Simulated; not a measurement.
This input was run:

```
crystal:
  lattice:
    - [4.2366241463, 0.0, 0.0]
    - [0.0, 5.9914913264, 0.0]
    - [0.0, 0.0, 23.4732482927]
  atoms:
    - { symbol: Hg, position: [0.5, 0.4497976865, 0.3401638885] }
    - { symbol: S, position: [0.0, 0.2556503721, 0.3133708722] }
    - { symbol: Hg, position: [0.0, 0.0194695137, 0.4044313126] }
    - { symbol: S, position: [0.5, 0.7685059949, 0.4111496466] }
    - { symbol: Hg, position: [0.5, 0.5063127254, 0.4999990918] }
    - { symbol: S, position: [0.0, 0.2568465152, 0.5000021799] }
    - { symbol: Hg, position: [0.0, 0.0194792976, 0.595559802] }
    - { symbol: S, position: [0.5, 0.7685048074, 0.5888564555] }
    - { symbol: Hg, position: [0.5, 0.4497917892, 0.6598380279] }
    - { symbol: S, position: [0.0, 0.255641298, 0.686628723] }
basis:
  ecutwfc: 420
kpoints:
  mp_grid: { grid: [8, 6, 1] }
  band_path:
    path: [[0.5, 0, 0], [0, 0, 0], [0, 0.5, 0], [0.5, 0.5, 0], [0, 0, 0]]
    npoints: 12
hamiltonian:
  xc: pbe
scf:
  occupations: { method: gaussian, width: 0.1 }
  n_extra_bands: 26
output:
  forces: true
  eigenvalues: true
  populations: true
  fatbands: true
  write_density: true
  write_potential: true
  elf: true
  volumetric_format: npy
efield:
  axis: 3
  dipole_correction: true
  ramp_width: 0.04
```

Run as:
```bash
dft run input.yaml --threads 4 --pin off --max-ram 10240MiB --backend cpu --events-out ev --progress --plain --runs-dir out
```

What does the calculation give for the electronic structure? The path is X–Γ–Y–S–Γ.

The material is gapped. The gap along this path is 0.53 eV and direct: both edges lie at Γ. The top valence level at Γ is a single band, not degenerate (spin aside). The next level lies only 0.19 eV lower. The top valence band spans 0.9 eV and the lowest conduction band 2.2 eV. The direct gaps are 0.53 eV at Γ, 2.78 eV at S and 3.63 eV at X.

Spin-orbit coupling is left out, which matters for Hg.

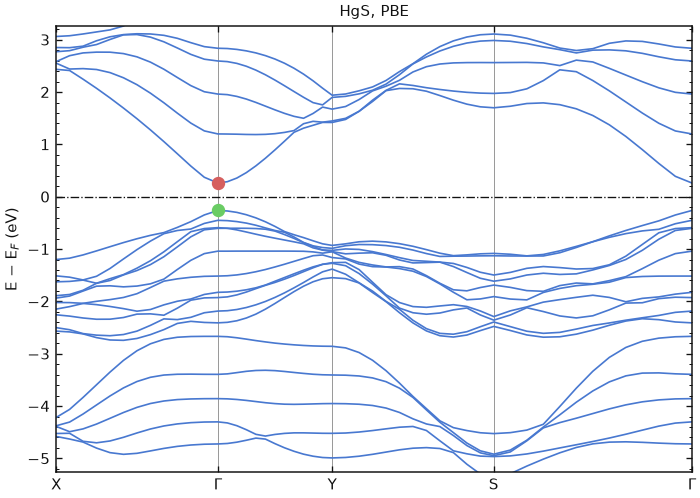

Band structure. Energies are counted from the Fermi level.

Cost: the PBE single point behind this (10 atoms in its input) took 2.4 min (wall time) on 4 threads of Arm Neoverse V1, with a peak memory of 2.5 GiB. The host was shared, so the time is rough. The program was a development build.
